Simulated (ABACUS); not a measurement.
ZnS: geometry relaxation (part 2 of 2)

Continued. System: ZnS (F-43m, 2 atoms in the cell). Method: Kohn-Sham DFT of a periodic cell, TPSS, SG15 ONCV 1.2 PBE, no spin polarisation (ABACUS 3.10.1); cutoff 1319.75 eV, 6×6×6 k-mesh, fermi-dirac of 0.05 eV. The structure derives from an entry of the Crystallography Open Database.

Geometry of the input (Å; fractional positions):
```
-2.7020  0.0000  2.7020
0.0000  2.7020  2.7020
-2.7020  2.7020  0.0000
Zn 0.2500  0.2500  0.2500
S  0.0000  0.0000  0.0000
```

## Log, continued
```
----------------------------------------------------------
 E_KohnSham     -420.7173747303      -5724.1535439335
 E_Harris       -420.6949270342      -5723.8481273595
 E_Fermi        0.6338975020         8.6246179755
----------------------------------------------------------

 PW ALGORITHM --------------- ION=   1  ELEC=   7--------------------------------

 Density error is 1.03204251218e-07
                          Error Threshold = 7.28091428624e-09
----------------------------------------------------------
     Energy           Rydberg                 eV
----------------------------------------------------------
 E_KohnSham     -420.7173757412      -5724.1535576869
 E_Harris       -420.7195049362      -5724.1825268713
 E_Fermi        0.6340407940         8.6265675622
----------------------------------------------------------

 PW ALGORITHM --------------- ION=   1  ELEC=   8--------------------------------

 Density error is 3.03473169174e-08
                          Error Threshold = 3.9693942776e-10
----------------------------------------------------------
     Energy           Rydberg                 eV
----------------------------------------------------------
 E_KohnSham     -420.7173758368      -5724.1535589883
 E_Harris       -420.7192660031      -5724.1792760197
 E_Fermi        0.6340646694         8.6268924048
----------------------------------------------------------

 PW ALGORITHM --------------- ION=   1  ELEC=   9--------------------------------

 Density error is 1.47443414057e-09
                          Error Threshold = 1.16720449682e-10
----------------------------------------------------------
     Energy           Rydberg                 eV
----------------------------------------------------------
 E_KohnSham     -420.7173758543      -5724.1535592266
 E_KS(sigma->0) -420.7173758543      -5724.1535592266
 E_Harris       -420.7171309491      -5724.1502271204
 E_band         -46.4658052681       -632.1997138048
 E_one_elec     -337.9105118547      -4597.5083753199
 E_Hartree      172.6354016240       2348.8251386043
 E_xc           -40.8469528226       -555.7513043252
 E_Ewald        -214.5953128010      -2919.7190181859
 E_entropy(-TS) -0.0000000000        -0.0000000000
 E_descf        0.0000000000         0.0000000000
 E_exx          0.0000000000         0.0000000000
 E_Fermi        0.6340637932         8.6268804828
----------------------------------------------------------

 charge density convergence is achieved
 final etot is -5724.1535592 eV
 EFERMI = 8.6268804828 eV

 STATE ENERGY(eV) AND OCCUPATIONS    NSPIN == 1
[... levels at 4 further k points ...]

------------------------------------------------------------------------------------------
 TOTAL-FORCE (eV/Angstrom)
------------------------------------------------------------------------------------------
                       Zn1         0.0000000000         0.0000000000         0.0000000000
                        S1         0.0000000000         0.0000000000         0.0000000000
------------------------------------------------------------------------------------------

----------------------------------------------------------------
 TOTAL-STRESS (KBAR)
----------------------------------------------------------------
        24.2131004979         0.0000000000         0.0000000000
         0.0000000000        24.2131004979         0.0000000000
         0.0000000000         0.0000000000        24.2131004979
----------------------------------------------------------------
 TOTAL-PRESSURE: 24.213100 KBAR

 Largest gradient in force is 0.000000 eV/A.
 Threshold is 0.010000 eV/A.

 Largest gradient in stress is 24.213100 kbar.
 Threshold is 0.500000 kbar.

 Relaxation is not converged yet!
DIRECT COORDINATES
    atom                   x                   y                   z     mag                  vx                  vy                  vz
taud_Zn1            0.2500000000        0.2500000000        0.2500000000  0.0000        0.0000000000        0.0000000000        0.0000000000
taud_S1            0.0000000000        0.0000000000        0.0000000000  0.0000        0.0000000000        0.0000000000        0.0000000000

                          Volume (Bohr^3) = 278.330177
                             Volume (A^3) = 41.244228

 Lattice vectors: (Cartesian coordinate: in unit of a_0)
            -0.507453           +0.000000           +0.507453
            +0.000000           +0.507453           +0.507453
            -0.507453           +0.507453           +0.000000
 Reciprocal vectors: (Cartesian coordinate: in unit of 2 pi/a_0)
            -0.985313           -0.985313           +0.985313
            +0.985313           +0.985313           +0.985313
            -0.985313           +0.985313           -0.985313

 -------------------------------------------
 STEP OF RELAXATION : 2
 -------------------------------------------

[... set-up of the moved cell ...]

 PW ALGORITHM --------------- ION=   2  ELEC=   1--------------------------------
 Notice: Threshold on eigenvalues was too large.
 hsover_error=0.260000 > DRHO=0.001258
 Origin diag ethr = 0.010000
 New diag ethr = 0.000005

 Density error is 0.000101515259
                          Error Threshold = 0.000004838144
----------------------------------------------------------
     Energy           Rydberg                 eV
----------------------------------------------------------
 E_KohnSham     -420.6517664569      -5723.2608975794
 E_Harris       -420.7117602949      -5724.0771556210
 E_Fermi        0.5862770646         7.9767086856
----------------------------------------------------------

[... 4 further cycles ...]
 PW ALGORITHM --------------- ION=   2  ELEC=   6--------------------------------

 Density error is 0.000000000697
                          Error Threshold = 0.000000000138
----------------------------------------------------------
     Energy           Rydberg                 eV
----------------------------------------------------------
 E_KohnSham     -420.7179899153      -5724.1619139539
 E_KS(sigma->0) -420.7179899152      -5724.1619139539
 E_Harris       -420.7184960364      -5724.1688000860
 E_band         -47.4402832155       -645.4581664652
 E_one_elec     -343.2595908559      -4670.2863287889
 E_Hartree      174.7992537630       2378.2658573241
 E_xc           -40.8141505879       -555.3050070260
 E_Ewald        -211.4435022344      -2876.8364354632
 E_entropy(-TS) -0.0000000000        -0.0000000000
 E_descf        0.0000000000         0.0000000000
 E_exx          0.0000000000         0.0000000000
 E_Fermi        0.5871059955         7.9879868681
----------------------------------------------------------

 charge density convergence is achieved
 final etot is -5724.16191395395 eV
 EFERMI = 7.98798686810 eV

 STATE ENERGY(eV) AND OCCUPATIONS    NSPIN == 1
[... levels at 4 further k points ...]

------------------------------------------------------------------------------------------
 TOTAL-FORCE (eV/Angstrom)
------------------------------------------------------------------------------------------
                       Zn1         0.0000000000         0.0000000000         0.0000000000
                        S1         0.0000000000         0.0000000000         0.0000000000
------------------------------------------------------------------------------------------

----------------------------------------------------------------
 TOTAL-STRESS (KBAR)
----------------------------------------------------------------
        -7.9926112119         0.0000000000        -0.0000000000
         0.0000000000        -7.9926112119         0.0000000000
        -0.0000000000        -0.0000000000        -7.9926112119
----------------------------------------------------------------
 TOTAL-PRESSURE: -7.992611 KBAR

 Largest gradient in force is 0.000000 eV/A.
 Threshold is 0.010000 eV/A.

 Largest gradient in stress is 7.992611 kbar.
 Threshold is 0.500000 kbar.

 Relaxation is not converged yet!
DIRECT COORDINATES
    atom                   x                   y                   z     mag                  vx                  vy                  vz
taud_Zn1            0.2500000000        0.2500000000        0.2500000000  0.0000        0.0000000000        0.0000000000        0.0000000000
taud_S1            0.0000000000        0.0000000000        0.0000000000  0.0000        0.0000000000        0.0000000000        0.0000000000

                          Volume (Bohr^3) = 275.045105
                             Volume (A^3) = 40.757431

 Lattice vectors: (Cartesian coordinate: in unit of a_0)
            -0.505449           +0.000000           +0.505449
            +0.000000           +0.505449           +0.505449
            -0.505449           +0.505449           +0.000000
 Reciprocal vectors: (Cartesian coordinate: in unit of 2 pi/a_0)
            -0.989220           -0.989220           +0.989220
            +0.989220           +0.989220           +0.989220
            -0.989220           +0.989220           -0.989220

 -------------------------------------------
 STEP OF RELAXATION : 3
 -------------------------------------------

[... set-up of the moved cell ...]

 PW ALGORITHM --------------- ION=   3  ELEC=   1--------------------------------
 Notice: Threshold on eigenvalues was too large.
 hsover_error=0.260000 > DRHO=0.000134
 Origin diag ethr = 0.010000
 New diag ethr = 0.000001

 Density error is 0.000076535081
                          Error Threshold = 0.000000515636
----------------------------------------------------------
     Energy           Rydberg                 eV
----------------------------------------------------------
 E_KohnSham     -420.7180385249      -5724.1625753224
 E_Harris       -420.6344078379      -5723.0247214507
 E_Fermi        0.6044210313         8.2235700161
----------------------------------------------------------

[... 4 further cycles ...]
 PW ALGORITHM --------------- ION=   3  ELEC=   6--------------------------------

 Density error is 0.000000000728
                          Error Threshold = 0.000000000066
----------------------------------------------------------
     Energy           Rydberg                 eV
----------------------------------------------------------
 E_KohnSham     -420.7180784014      -5724.1631178701
 E_KS(sigma->0) -420.7180784014      -5724.1631178701
 E_Harris       -420.7179200410      -5724.1609632664
 E_band         -47.1829607295       -641.9571144308
 E_one_elec     -341.8357437685      -4650.9138953202
 E_Hartree      174.2224486666       2370.4180213783
 E_xc           -40.8228004948       -555.4226950460
 E_Ewald        -212.2819828047      -2888.2445488821
 E_entropy(-TS) -0.0000000000        -0.0000000000
 E_descf        0.0000000000         0.0000000000
 E_exx          0.0000000000         0.0000000000
 E_Fermi        0.6047129765         8.2275421345
----------------------------------------------------------

 charge density convergence is achieved
 final etot is -5724.16311787010 eV
 EFERMI = 8.22754213450 eV

 STATE ENERGY(eV) AND OCCUPATIONS    NSPIN == 1
 1/4 kpoint (Cartesian) = 0.00000 0.00000 0.00000 (4285 pws)
       1    -118.212725       0.009259
       2     -72.336766       0.009259
       3     -72.336766       0.009259
       4     -72.336766       0.009259
       5      -6.148933       0.009259
       6       0.790768       0.009259
       7       0.790768       0.009259
       8       0.790768       0.009259
       9       1.249868       0.009259
      10       1.249868       0.009259
      11       7.006742       0.009259
      12       7.006742       0.009259
      13       7.006742       0.009259
      14       9.185162       0.000000
      15      13.724038       0.000000
      16      13.724038       0.000000
      17      13.724038       0.000000

 2/4 kpoint (Cartesian) = -0.16487 0.16487 0.16487 (4315 pws)
       1    -118.212734       0.074074
       2     -72.336806       0.074074
       3     -72.336774       0.074074
       4     -72.336774       0.074074
       5      -5.956493       0.074074
       6       0.801710       0.074074
       7       0.824234       0.074074
       8       0.824234       0.074074
       9       1.248437       0.074074
      10       1.248437       0.074074
      11       5.376788       0.074074
      12       6.775956       0.074074
      13       6.775956       0.074074
      14      10.312584       0.000000
      15      13.607286       0.000000
      16      14.110337       0.000000
      17      14.110337       0.000000

 3/4 kpoint (Cartesian) = -0.32974 0.32974 0.32974 (4275 pws)
       1    -118.212720       0.074074
       2     -72.336880       0.074074
       3     -72.336787       0.074074
       4     -72.336787       0.074074
       5      -5.523155       0.074074
       6       0.879758       0.074074
       7       0.879758       0.074074
       8       0.962304       0.074074
       9       1.262090       0.074074
      10       1.262090       0.074074
      11       3.230369       0.074074
      12       6.370482       0.074074
      13       6.370482       0.074074
      14      10.612535       0.000000
      15      14.325057       0.000000
      16      14.325057       0.000000
      17      14.894626       0.000000

 4/4 kpoint (Cartesian) = -0.49461 0.49461 0.49461 (4314 pws)
       1    -118.212732       0.037037
       2     -72.336922       0.037037
       3     -72.336796       0.037037
       4     -72.336796       0.037037
       5      -5.274651       0.037037
       6       0.899377       0.037037
       7       0.899377       0.037037
       8       1.279938       0.037037
       9       1.279938       0.037037
      10       1.442411       0.037037
      11       1.916359       0.037037
      12       6.187156       0.037037
      13       6.187156       0.037037
      14      10.498104       0.000000
      15      14.194979       0.000000
      16      14.194979       0.000000
      17      15.867228       0.000000

------------------------------------------------------------------------------------------
 TOTAL-FORCE (eV/Angstrom)
------------------------------------------------------------------------------------------
                       Zn1         0.0000000000         0.0000000000         0.0000000000
                        S1         0.0000000000         0.0000000000         0.0000000000
------------------------------------------------------------------------------------------

----------------------------------------------------------------
 TOTAL-STRESS (KBAR)
----------------------------------------------------------------
         0.0922188909         0.0000000000        -0.0000000000
         0.0000000000         0.0922188909         0.0000000000
         0.0000000000         0.0000000000         0.0922188909
----------------------------------------------------------------
 TOTAL-PRESSURE: 0.092219 KBAR

 Largest gradient in force is 0.000000 eV/A.
 Threshold is 0.010000 eV/A.

 Largest gradient in stress is 0.092219 kbar.
 Threshold is 0.500000 kbar.

 Relaxation is converged!

 --------------------------------------------
 !FINAL_ETOT_IS -5724.1631178700999953 eV
 --------------------------------------------
```

## Trajectory as extended XYZ (Å, eV, eV/Å), 3 frames, from step=0 to step=2
```
2
Lattice="-2.7020 0.0000 2.7020 0.0000 2.7020 2.7020 -2.7020 2.7020 0.0000" Properties=species:S:1:pos:R:3:forces:R:3 step=0 energy=-5724.15356 pressure_GPa=2.42
Zn   -1.3510    1.3510    1.3510    0.0000   0.0000   0.0000
S     0.0000    0.0000    0.0000    0.0000   0.0000   0.0000
2
Lattice="-2.7423 0.0000 2.7423 0.0000 2.7423 2.7423 -2.7423 2.7423 0.0000" Properties=species:S:1:pos:R:3:forces:R:3 step=1 energy=-5724.16191 pressure_GPa=-0.80
Zn   -1.3711    1.3711    1.3711    0.0000   0.0000   0.0000
S     0.0000    0.0000    0.0000    0.0000   0.0000   0.0000
2
Lattice="-2.7314 0.0000 2.7314 0.0000 2.7314 2.7314 -2.7314 2.7314 0.0000" Properties=species:S:1:pos:R:3:forces:R:3 step=2 energy=-5724.16312 pressure_GPa=0.01
Zn   -1.3657    1.3657    1.3657    0.0000   0.0000   0.0000
S     0.0000    0.0000    0.0000    0.0000   0.0000   0.0000
```

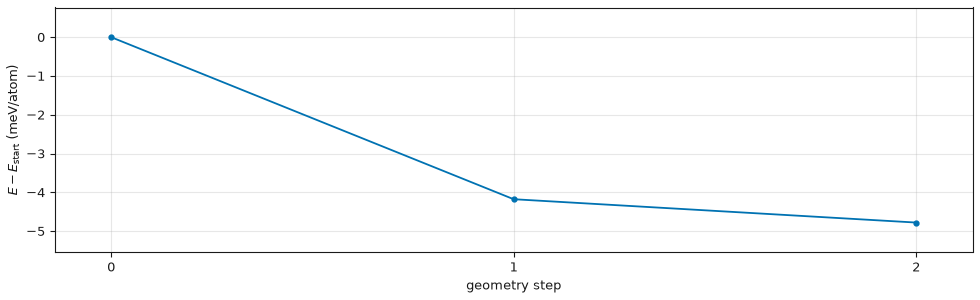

**Figure 1.** Progress of the relaxation, step by step (steps are counted from 0).

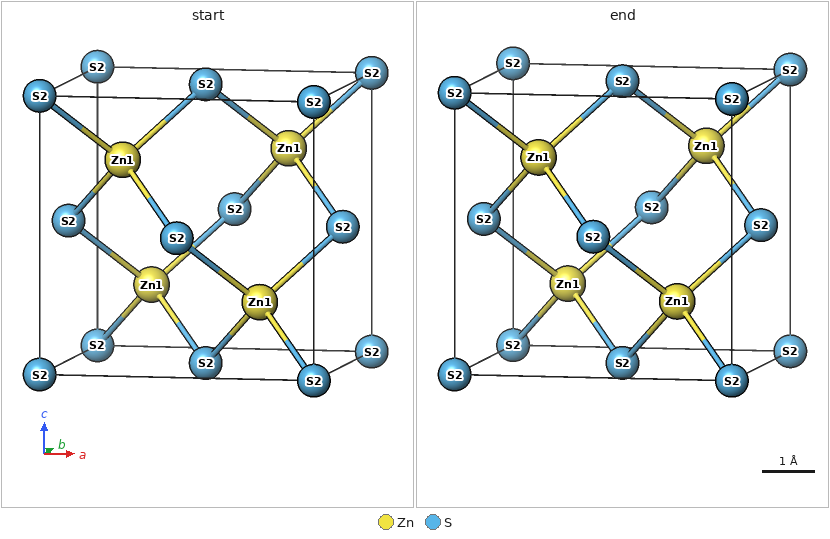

**Figure 2.** Before (left) and after (right) the relaxation, at one scale (ball-and-stick view of the cell 4 times as large as that of the calculation, set on its symmetry axes, seen slightly off an axis). The atoms keep their places relative to the cell (all moves are under 0.005 Å). The volume changes by +3.3 %, with a = b = c 5.404 → 5.463 Å (+1.1 %). Among the contacts that change: Zn1–S2 2.340 → 2.366 Å. The space group stays F-43m (No. 216). After 2 geometry steps the energy has fallen by 4.8 meV per atom. All forces vanish by symmetry, so only the cell relaxes. Pressure: 2.42 GPa at the start and 0.01 GPa at the end. (Atoms are counted from 1 in the order of the input.)

## Results in brief

- outcome: converged
- space group (tolerance 0.01 Å): F-43m (216)
- electrons treated: 26
- free energy: −5724.1631 eV
- Fermi energy: 8.228 eV
- gap on the k-point mesh: 2.18 eV
- pressure: 0.01 GPa
- final volume: 40.76 Å³
- largest force (length of the vector) at the end: under 0.001 eV/Å
- final cell: a = 3.863 Å, b = 3.863 Å, c = 3.863 Å, α = 60.00°, β = 60.00°, γ = 60.00°
- hardware: 4 threads of Intel Xeon (Sapphire Rapids), 16 GiB of memory available, shared host
